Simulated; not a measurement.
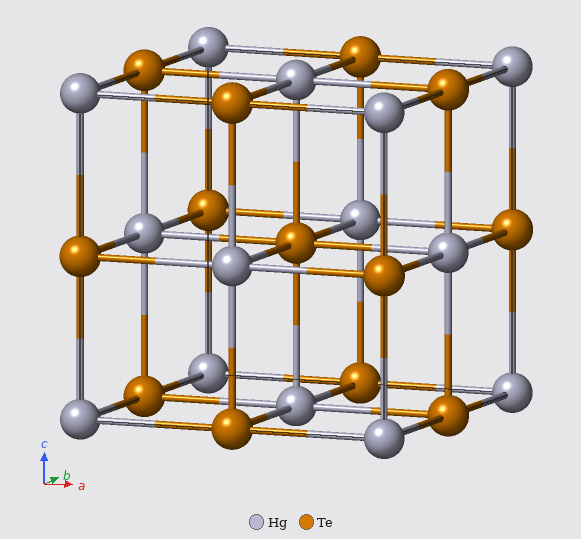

Crystal structure, ball-and-stick style, seen slightly off an axis. The parallelepiped is the conventional unit cell. Cell: a = 6.04 Å, b = 6.04 Å, c = 6.04 Å, α = 90.00°, β = 90.00°, γ = 90.00°.

The model was built from a structure as deposited in the Crystallography Open Database. Earlier steps of the study may have refined or changed the cell and positions. It was run through an electronic-structure code as a DFT input.

Q: State composition, symmetry and coordination.

A: The structure is one of HgTe. Space group Fm-3m (No. 225), lattice face-centred cubic. In terms of structure types, this is rock salt (NaCl type). With Z = 4, the cell contains 4 Hg, 4 Te. About every Hg there are six Te in an octahedral arrangement at about 3.0 Å. Each Te has six Hg in an octahedral arrangement at about 3.0 Å. The bonds build a three-dimensional framework.

Setup: unnamed code, DFT r2SCAN, scalar-relativistic, plane waves, PAW; 500 eV cutoff, k-points about 0.15 Å⁻¹ apart, Gaussian smearing of 0.1 eV, no spin polarisation.

Q: How large a gap does the method give, if there is one?

A: No gap: in this calculation bands cross the Fermi level.

Q: State the Bader charges by element.

A: Hg +0.16 e; Te -0.16 e.

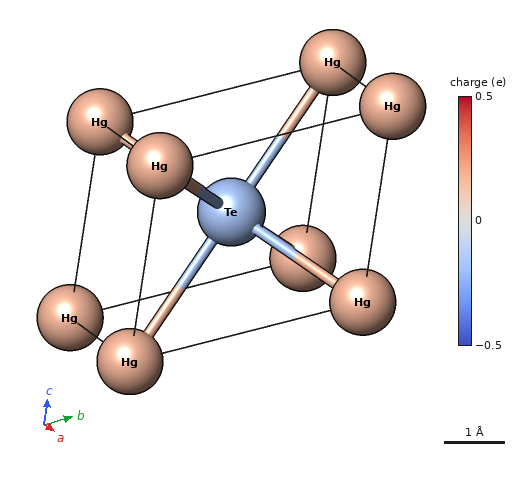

The atoms coloured by those charges. The run's cell of 2 atoms is drawn, so axes and origin can differ from the first picture.

Q: Are forces and stress small enough to call this relaxed?

A: No. All forces vanish to within 0.01 eV/Å. The pressure is 1.5 GPa, so the cell would expand.

Run time: the r2SCAN single point behind this (2 atoms in its input) took 47 s (wall time) on one thread of Arm Neoverse V1, with a peak memory of 0.54 GiB. Launch command: `dft run input.yaml --threads 1 --pin off --max-ram 2560MiB --backend cpu --events-out ev --progress --plain --runs-dir out`. The host was shared, and the program was a development build.
